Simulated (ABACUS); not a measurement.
# A series of single points on CaH2O2

System: CaH2O2 (P-3m1, 5 atoms in the cell).
Method: Kohn-Sham DFT of a periodic cell, PBE, PseudoDojo NC SR 0.4.1 PBE standard, no spin polarisation (ABACUS 3.10.1).

The 7 runs differ only in the geometry, by an even scaling of the cell at fixed fractional positions. The structure derives from an entry of the Crystallography Open Database.

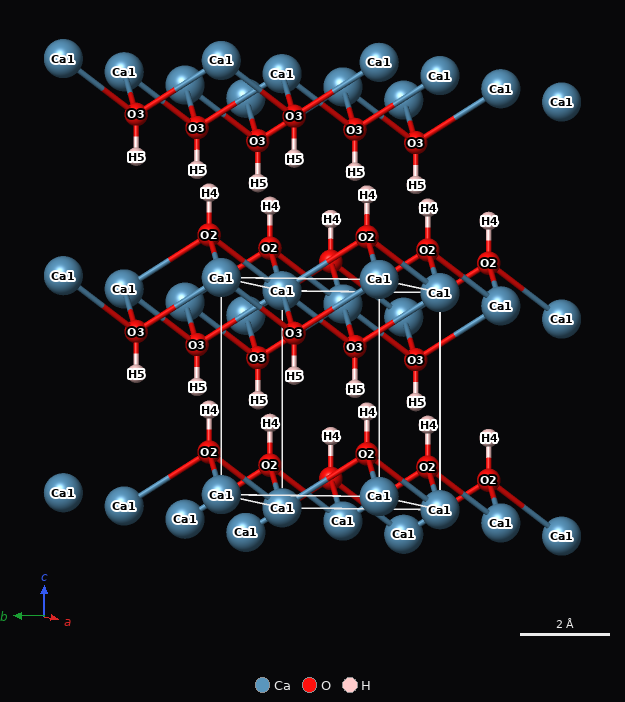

Figure 1. The structure of run 4 (ball-and-stick view of the cell of the calculation, repeated 3 × 2 × 2, seen at an oblique angle; atoms are numbered from 1 in the order of the input).

## Input file of run 4
```
INPUT_PARAMETERS
suffix              CaH2O2
calculation         scf
basis_type          pw
pseudo_dir          ./
symmetry            1
dft_functional      pbe
ecutwfc             84
pseudo_rcut         10
nspin               1
nbands              16
ks_solver           dav
smearing_method     fd
smearing_sigma      0.00367493
scf_thr             1e-08
scf_nmax            100
mixing_type         broyden
mixing_beta         0.7
cal_force           1
cal_stress          1
kpar                4
```

## File STRU of run 4
```
ATOMIC_SPECIES
Ca 40.0780 Ca.upf
O 15.9990 O.upf
H 1.0080 H.upf

LATTICE_CONSTANT
1.8897261246

LATTICE_VECTORS
3.5890000000 0.0000000000 0.0000000000
-1.7945000000 3.1081651742 0.0000000000
0.0000000000 0.0000000000 4.9110000000

ATOMIC_POSITIONS
Direct

Ca
0.0
1
0.0000000000 0.0000000000 0.0000000000 1 1 1

O
0.0
2
0.6666666667 0.3333333333 0.2341000000 1 1 1
0.3333333333 0.6666666667 0.7659000000 1 1 1

H
0.0
2
0.6666666667 0.3333333333 0.4285000000 1 1 1
0.3333333333 0.6666666667 0.5715000000 1 1 1
```

## File KPT of run 4
```
K_POINTS
0
Gamma
9 9 6 0 0 0
```

Command:
```bash
OMP_NUM_THREADS=1 mpirun -np 4 abacus > log
```

Run 2 differs from it as follows:
```diff
-3.5890000000 0.0000000000 0.0000000000
--1.7945000000 3.1081651742 0.0000000000
-0.0000000000 0.0000000000 4.9110000000
+3.5404940539 0.0000000000 0.0000000000
+-1.7702470270 3.0661577927 0.0000000000
+0.0000000000 0.0000000000 4.8446269988
```

## Results, with one run withheld

| run | volume per atom (Å³) | free energy per atom, from the lowest run given (meV) | pressure (GPa) | gap on the mesh (eV) |
| --- | --- | --- | --- | --- |
| 1 | 10.299 | 23.41 | 8.70 | 4.52 |
| 2 | 10.518 | ? | ? | ? |
| 3 | 10.738 | 6.01 | 4.11 | 4.36 |
| 4 | 10.957 | 1.71 | 2.13 | 4.28 |
| 5 | 11.176 | 0.00 | 0.34 | 4.20 |
| 6 | 11.395 | 0.62 | −1.29 | 4.12 |
| 7 | 11.614 | 3.37 | −2.76 | 4.05 |

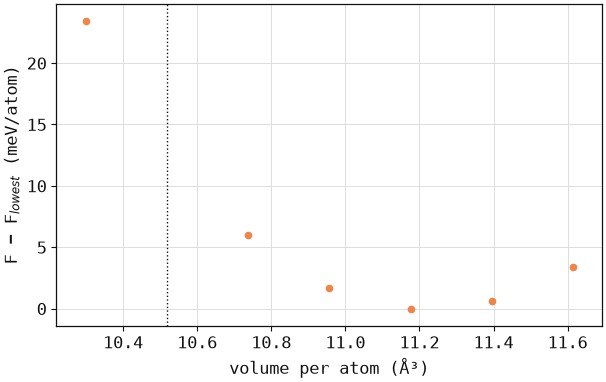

Figure 2. Free energy per atom of the runs given; the dotted line marks run 2.

What should run 2 give?

A cubic polynomial in V^(−2/3) (the Birch–Murnaghan form), fitted to the 6 runs given, misses them by at most 0.01 meV per atom. With x = V^(−2/3) − 0.20199 Å⁻², it reads F = 1.0149 + 853.82 x + 1.6952e+05 x² − 75305 x³ (meV per atom). At run 2 it gives 13.16 meV per atom, and the run itself gives 13.14. The slope of the fit gives a pressure −dF/dV of 6.32 GPa there, and the run prints 6.29 GPa. The fit has its minimum at 11.224 Å³ per atom, where V d²F/dV² gives 85.9 GPa. Cell shape and fractional positions are held, so this is the stiffness under even scaling; the relaxed bulk modulus wasn't computed and can be far lower in a crystal of layers, chains or molecules like this one. The gap on the mesh goes, without turning, from 4.52 eV in run 1 to 4.05 eV in run 7; run 2 has 4.44 eV. These are gaps of this functional on this mesh, which can miss the band edges; they aren't the measured gap.

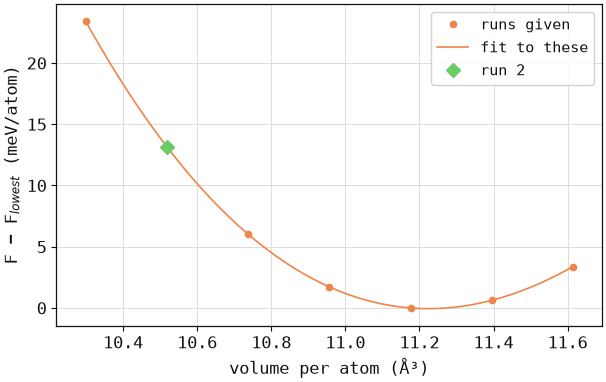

Figure 3. The fit and the withheld run.

## Some lines of the output (run 2)
```
[...]
 E_Fermi        0.0748574007         1.0184871868
 E_Fermi        0.4597074652         6.2546409403
 E_Fermi        0.3532729581         4.8065251793
 E_Fermi        0.3466152559         4.7159424939
 E_Fermi        0.3383779658         4.6038684119
 E_Fermi        0.3405587946         4.6335401103
 E_Fermi        0.4058020278         5.5212198387
 E_Fermi        0.4057862337         5.5210049489
 E_KS(sigma->0) -146.2797606029      -1990.2382462756
 E_Fermi        0.4058134837         5.5213757042
 final etot is -1990.2382463 eV
 EFERMI = 5.5213757042 eV
 TOTAL-PRESSURE: 62.900617 KBAR
 !FINAL_ETOT_IS -1990.2382462755774668 eV
```

Time and hardware: 7 timed runs behind this (PBE equation of state; inputs of 5 atoms) took 16 to 20 s of wall time each (median 18 s), on 4 MPI ranks of Intel Xeon 6975P-C (Granite Rapids). The hosts were shared, so the times are rough.
